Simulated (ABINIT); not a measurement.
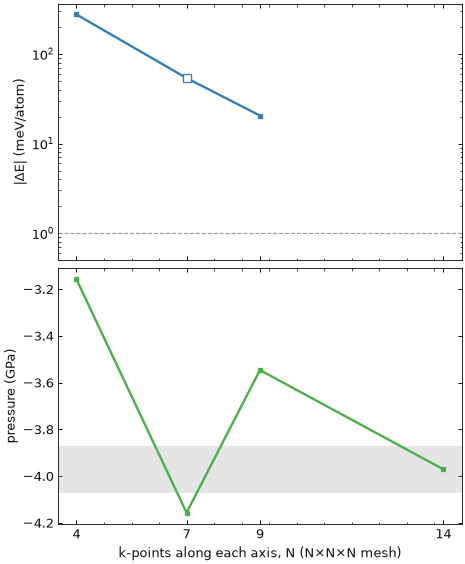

One cell, run at 4 values of the k-point mesh.
System: Al (Fm-3m, 1 atom in the cell).
Method: Kohn-Sham DFT of a periodic cell, LDA, JTH PAW LDA v2.0 (ABINIT 10.8.3); cutoff 544.23 eV, Fermi–Dirac smearing of 0.05 eV.
ΔE is the free energy less its value at the densest setting, 14×14×14.
Dashed lines or grey bands mark the tolerance: 1 meV/atom and 0.1 GPa.
On logarithmic panels, open markers lie below the reference value and filled ones above.

**What is enough for the free energy to 1 meV/atom?**

The free energy at the last setting but one, 9×9×9, is still more than 1 meV/atom from the densest setting's value, so the scan doesn't show it converged. It is off by 280 meV/atom at 4×4×4, 54 meV/atom at 7×7×7 and 21 meV/atom at 9×9×9 (on both sides of it). The system is metallic at this level, and the Fermi surface makes the k-point sum converge slowly and unevenly.

**And the pressure, to 0.1 GPa?**

The pressure at the last setting but one, 9×9×9, is still more than 0.1 GPa from the densest setting's value, so the scan doesn't show it converged. It is −3.16 GPa at 4×4×4, −4.16 GPa at 7×7×7, −3.55 GPa at 9×9×9 and −3.97 GPa at 14×14×14.

Time and hardware: 4 timed runs behind this (LDA single point) needed 1.1 to 4.8 s of wall time each, on one thread of Arm Neoverse V1 or Arm Neoverse V2. Launch command: `abinit run.abi > log 2>&1`. The hosts were shared with other jobs.
